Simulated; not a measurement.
A series of calculations on VRu

### Relaxation

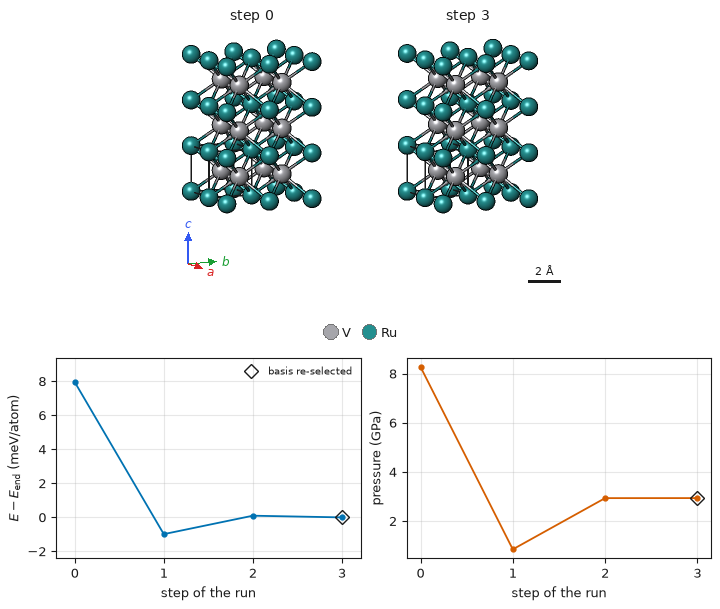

First and last geometry of a relaxation of crystalline VRu (set up in Pm-3m), with the history of the run. Style: ball-and-stick. Shown: the cell of the calculation, repeated 2 × 2 × 3 with one cell outlined, slightly off an axis.

Case: relaxed at 3 GPa.

All numbers below come from an electronic-structure code, DFT PBEsol, scalar-relativistic, plane waves, PAW.

Input file:
```yaml
crystal:
  lattice:
    - [2.9427122709, 0.0, 0.0]
    - [0.0, 2.9427122709, 0.0]
    - [0.0, 0.0, 2.9426619271]
  atoms:
    - { symbol: V, position: [0.5, 0.5, 0.5] }
    - { symbol: Ru, position: [0.0, 0.0, 0.0] }
basis:
  ecutwfc: 420
kpoints:
  mp_grid: { grid: [14, 14, 14] }
hamiltonian:
  xc: pbesol
scf:
  occupations: { method: gaussian, width: 0.1 }
output:
  forces: true
  stress: true
  eigenvalues: true
relax:
  adjacent_minimum: "off"
  f_tol: 0.008
  max_steps: 50
  cell: { stress_tol: 0.08, p_target: 3.0 }
```

**What do the curves and the structures tell?**

It converged. The energy falls by 8.0 meV per atom in 2 accepted moves (3 points after the start). With the target pressure of 3 GPa, the enthalpy E + pV changes by −3.7 meV per atom. All forces vanish by symmetry, so only the cell relaxes. Pressure: 8.28 GPa at the start and 2.94 GPa at the end. The SCF was repeated once at an unchanged geometry on a basis and grid sized afresh for the cell, which shifted the energy by 0.1 meV per atom at most. The atoms keep their places relative to the cell (all moves are under 0.005 Å). Cell: a = b = c 2.943 → 2.960 Å (+0.6 %). Volume +1.8 %. Some distances before and after: V1–V1 2.943 → 2.960 Å, V1–Ru2 2.548 → 2.564 Å. The space group stays Pm-3m (No. 221).

```csv
step,"E − E(0), meV/atom","pressure, GPa","volume, Å³/atom",note
0,0.00,8.28,12.741,
1,-8.94,0.85,13.066,
2,-7.86,2.94,12.970,
3,-7.96,2.94,12.970,"same geometry, new basis"
```

### Relaxation

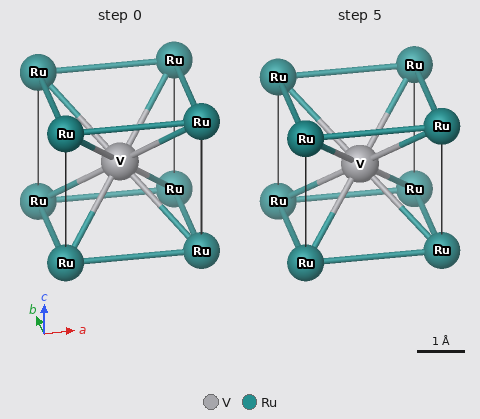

The structure of crystalline VRu (set up in P4/mmm) (coarse preliminary run) before (left) and after (right) a relaxation, at one scale.

The picture is a ball-and-stick view of the cell of the calculation, seen from a free direction.

Level of theory: DFT PBEsol, scalar-relativistic, plane waves, PAW. (plane-wave cutoff 420 eV; k-point mesh 6 × 6 × 6; occupations gaussian; smearing width 0.1 eV; no spin polarisation; cell and atoms relaxed; force threshold 0.05 eV/Å; at most 80 steps)

Q: What changed between the two?

A: The atoms keep their places relative to the cell (all moves are under 0.005 Å). Cell: a = b 2.960 → 2.968 Å (+0.3 %), c 3.090 → 2.975 Å (−3.7 %). Volume −3.2 %. Among the contacts that change: V–V 3.090 → 2.975 Å, Ru–V 2.602 → 2.572 Å, Ru–Ru 2.960 → 2.968 Å, V–V 2.960 → 2.968 Å. The space group (tolerance 0.01 Å) goes from P4/mmm (No. 123) to Pm-3m (No. 221). After 3 accepted moves (5 points after the start) the energy has fallen by 15.7 meV per atom. All forces vanish by symmetry, so only the cell relaxes. Pressure: −8.04 GPa at the start and −0.12 GPa at the end. The line search rejected the trial step at point 3 of the run, counted from 0. The SCF was repeated once at an unchanged geometry on a basis and grid sized afresh for the cell, which shifted the energy by 0.2 meV per atom at most. The run took of the order of 14 core-seconds on a shared host.

### Series

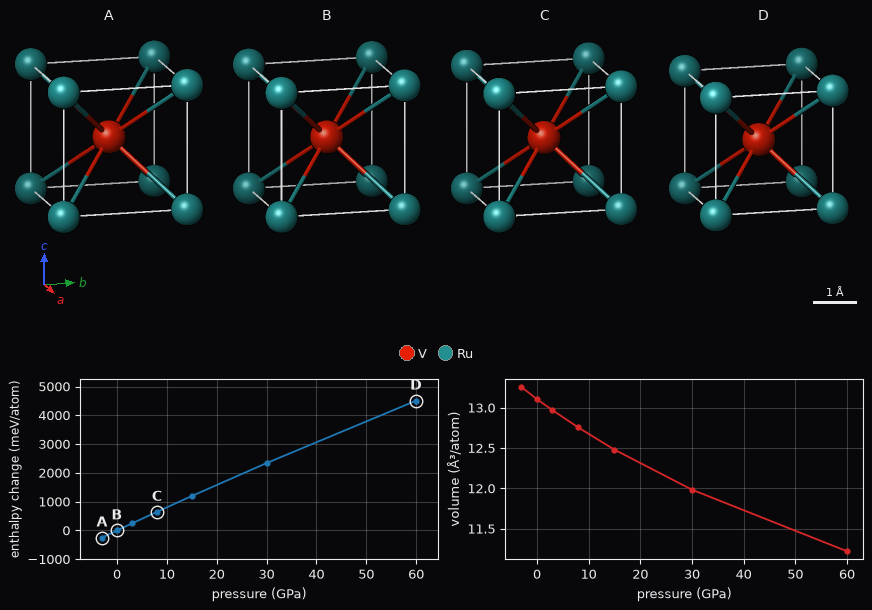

Members of a series of calculations on crystalline VRu (set up in P4/mmm), marked on the first curve. Style: ball-and-stick. Shown: the cell of the calculation, slightly off an axis.

The calculation used DFT PBEsol, scalar-relativistic, plane waves, PAW. Settings: plane-wave cutoff 420 eV; k-point mesh 14 × 14 × 14; occupations gaussian; smearing width 0.1 eV; no spin polarisation.

Question: How does the crystal respond to pressure?

Answer: The structure is relaxed at several pressures. A (pressure −3.0 GPa): enthalpy change −247 meV/atom, volume 13.26 Å³ per atom. B (pressure 0.0 GPa): enthalpy change 0.0 meV/atom, volume 13.11 Å³ per atom. C (pressure 8.0 GPa): enthalpy change 645 meV/atom, volume 12.76 Å³ per atom. D (pressure 60.0 GPa): enthalpy change 4509 meV/atom, volume 11.22 Å³ per atom. The rest compares A with D. Cell: a = b = c 2.982 → 2.821 Å (−5.4 %). Volume −15.4 %. Near-neighbour distances before and after: Ru–V 2.582 → 2.443 Å.
